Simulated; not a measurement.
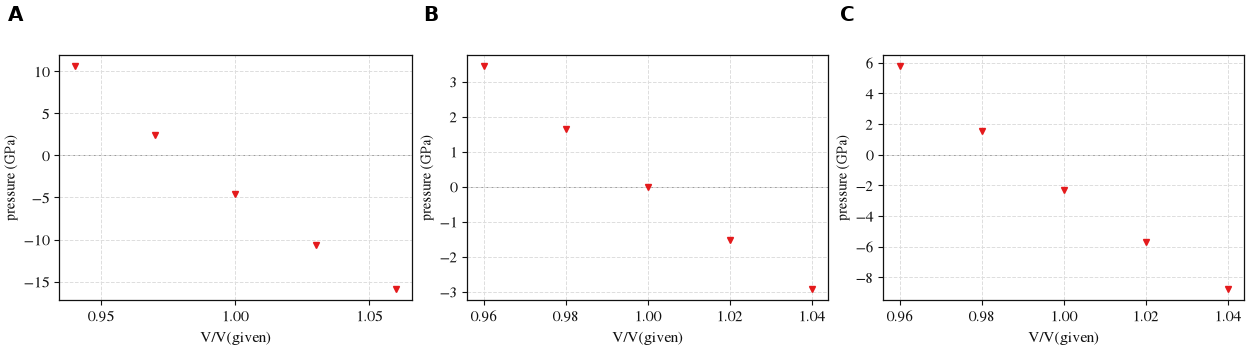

Each panel shows the pressure against V/V(given) for one of these solids: As, Im-3m (No. 229), 19.1 Å³/atom; Mo, Fm-3m (No. 225), 16.4 Å³/atom; ZrIr, Pm-3m (No. 221), 18.3 Å³/atom.

How it was computed, with an electronic-structure code: periodic Kohn-Sham DFT of a crystal at fixed atoms, scaled to the stated factor times the given cell; pressure positive in compression. Level: PBE.

**Match the panels to the solids.**

A is Mo (pressure from −15.9 GPa to 10.6 GPa); B is As (pressure from −2.922 GPa to 3.432 GPa); C is ZrIr (pressure from −8.8 GPa to 5.8 GPa).

For ZrIr, limits of the calculation: no spin-orbit coupling on heavy atoms.

Timing: 15 timed runs behind this needed 1.4 to 26 s of wall time each (median 3.7 s), on one thread (processor not recorded). The program was a development build.
